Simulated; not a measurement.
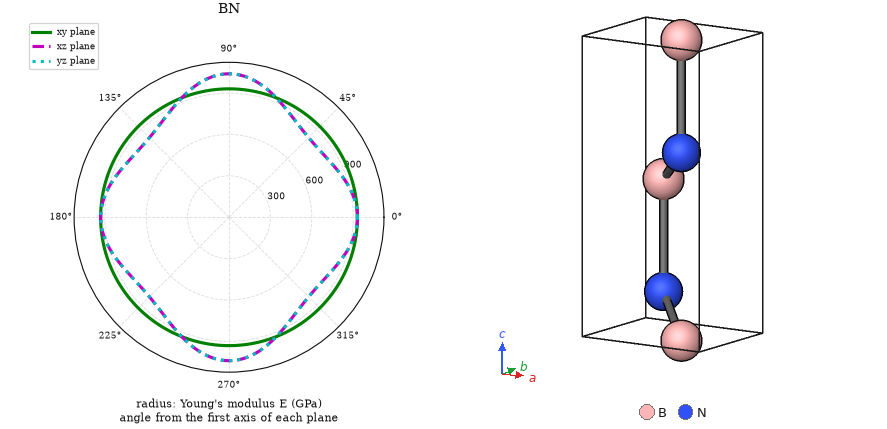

The figure shows the Young's modulus as a function of direction in the xy, xz and yz planes for BN, space group P6_3mc (No. 186). The cell is drawn beside the plot.

The given structure:
```
CELL_PARAMETERS angstrom
2.54330 0.00000 0.00000
-1.27165 2.20256 0.00000
0.00000 0.00000 4.20633
ATOMIC_POSITIONS crystal
B 0.66667 0.33333 0.99976
B 0.33333 0.66667 0.49976
N 0.66667 0.33333 0.62524
N 0.33333 0.66667 0.12524
```

Calculation: elastic stress-strain coefficients at zero temperature from small strains of the given cell, Voigt order xx yy zz yz xz xy, Cartesian axes of the cell vectors; plane waves with PAW datasets, Γ-centred k mesh. Level: PBE, no spin polarisation.

```json
{"setting": "wave cutoff", "value": "420 eV"}
{"setting": "k mesh", "value": "12×12×6"}
{"setting": "occupations", "value": "fixed"}
{"setting": "ions", "value": "relaxed"}
{"setting": "strain amplitude", "value": "0.002"}
```

This calculation gives: bulk modulus 389.1 GPa, shear modulus 390.6 GPa, least Young's modulus over all directions 813.4 GPa and largest 1039.8 GPa.

Now the cell is compressed by 1.5 % in volume, to 5.80 Å³/atom. Predict the effect.

The bulk modulus rises from 389.1 to 411.2 GPa (+5.7 %), the shear modulus rises from 390.6 to 400.7 GPa (+2.6 %), the least Young's modulus over all directions rises from 813.4 to 837.9 GPa (+3.0 %) and the largest rises from 1039.8 to 1087.1 GPa (+4.5 %). The shift of the bulk modulus amounts to a pressure derivative K′ = −d ln K/d ln V of 3.69.

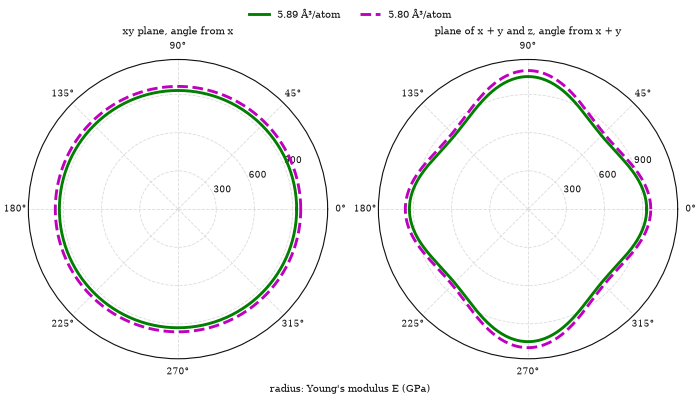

The two results together.

Of two timed runs behind this (PBE elastic-constant; inputs of 4 atoms), the shorter needed 95 s of wall time and the longer 2 min, on one thread of AMD EPYC 7R43 (Zen 3). Launch command: `dft run input.yaml --threads 1 --pin off --max-ram 3072MiB --backend cpu --events-out ev --progress --plain --runs-dir out`. The hosts were shared with other jobs. The program was a development build.
